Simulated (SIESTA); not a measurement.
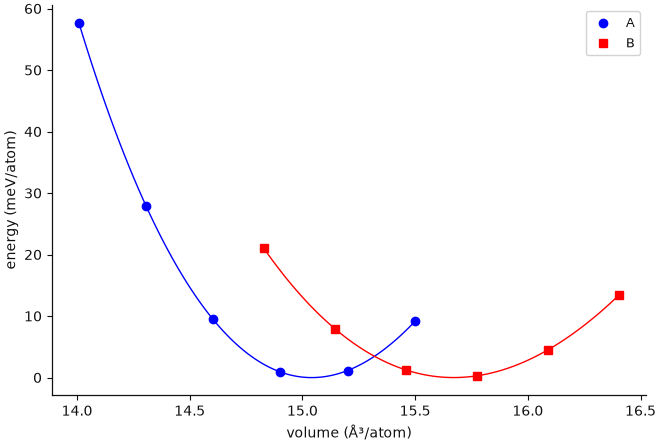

The figure compares two calculations of the energy against volume, each curve from its own zero. The first is for NbPd₃, space group I4/mmm (No. 139).

The cell holds 4 atoms.

Calculation (SIESTA 5.4.2): DFT in numerical atomic orbitals with pseudopotentials, no spin polarisation; energies at scaled volumes of the given cell, shape and fractions fixed, counted from the fit's minimum, third-order Birch-Murnaghan fit. Level: PBEsol.

k mesh 10×10×10; occupations Fermi–Dirac; smearing width 0.05 eV; potentials PseudoDojo 0.4 standard, converted to PSML, two zetas on semicore shells; program settings basis DZP, mesh cutoff 800 Ry.

In the second, Pd is replaced by Al on all its sites, which gives NbAl₃ in the same structure.

Q: Which of A and B is the second calculation, and what did the change do?

A: B. The equilibrium volume rises from 15.04 to 15.67 Å³/atom (+4.2 %) and the bulk modulus falls from 224 to 135 GPa (−40 %).

For both, limits of the calculation: mulliken charges of long orbitals; the atomic fractions, and in a volume scan the shape, are frozen while scaling, which makes layered, chain and framework solids too stiff.

V0 and the bulk modulus come from third-order Birch–Murnaghan fits.

Run times: of two timed runs behind this (PBEsol equation of state; inputs of 4 atoms), the shorter needed 33 min of wall time and the longer 35 min, on one thread of AMD EPYC 7R43 (Zen 3) or Intel Xeon Platinum 8488C (Sapphire Rapids). The hosts were shared with other jobs, which can slow a run.
